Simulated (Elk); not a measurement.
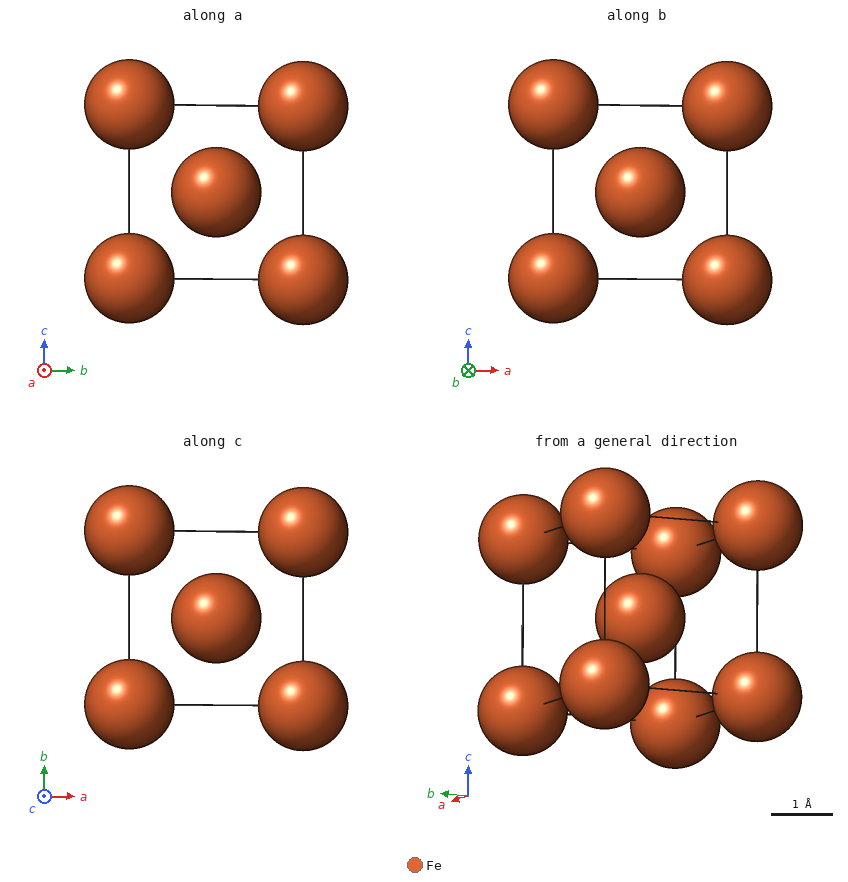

An orthographic spheres-only view of the structure, along the a axis, along the b axis, along the c axis and from a general direction. The wireframe shows the drawn cell (a repeat of the simulation cell).

> What is the number of atoms per cell?

2 (iron), counting shared atoms by their share.

> What structure would it have without the distortion?

Strictly the space group is R-3m (No. 166, within 0.01 Å). It is a distorted form of a body-centred cubic structure, space group Im-3m (No. 229) within 0.25 Å: body-centred cubic (W type).

It goes back to a structure listed in the Materials Project. The cell was then strained or its atoms displaced on purpose. A calculation with Elk used it as input.

The Elk run behind this took 2.5 min of wall time on one thread of Intel Xeon Platinum 8488C (Sapphire Rapids). The command was `OMP_NUM_THREADS=1 elk`. The host was shared, so the time is rough.
